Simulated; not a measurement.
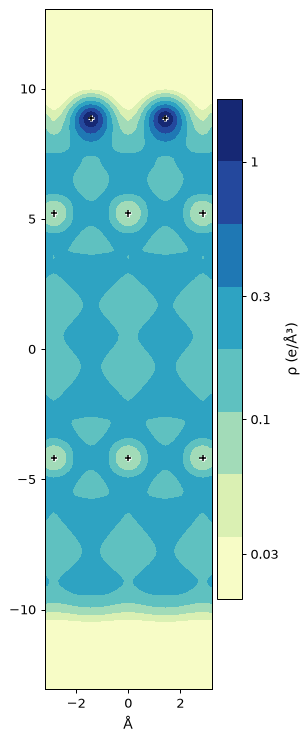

The valence pseudo-density on a plane through atoms (crosses mark nuclei in the plane).

Computed with DFT PBE, scalar-relativistic, plane waves, PAW.

Candidates:
A. CdAg, a = 3.10 Å, b = 3.10 Å, c = 4.38 Å, α = 90.00°, β = 90.00°, γ = 90.00°. Space group P4/mmm; computed pressure about −5 GPa in this cell; computed without spin polarisation.
B. Al8H (slab), a = 2.85 Å, b = 2.85 Å, c = 31.98 Å, α = 90.00°, β = 90.00°, γ = 120.00°. Computed without spin polarisation.

**Which system is this?**

Candidate B: Al8H on the (010) plane of the calculation cell, a cut from vacuum to vacuum, which holds Al and H. Al–Al (2.85 Å): ρ is about 0.2 e/Å³ halfway.

Wall-clock times: PBE single point (2 atoms), 26 s; PBE relaxation (9 atoms), 2.9 min. They ran on one thread of Arm Neoverse N1. This isn't a like-for-like benchmark. The hosts were shared, so the times are rough. The program was a development build.
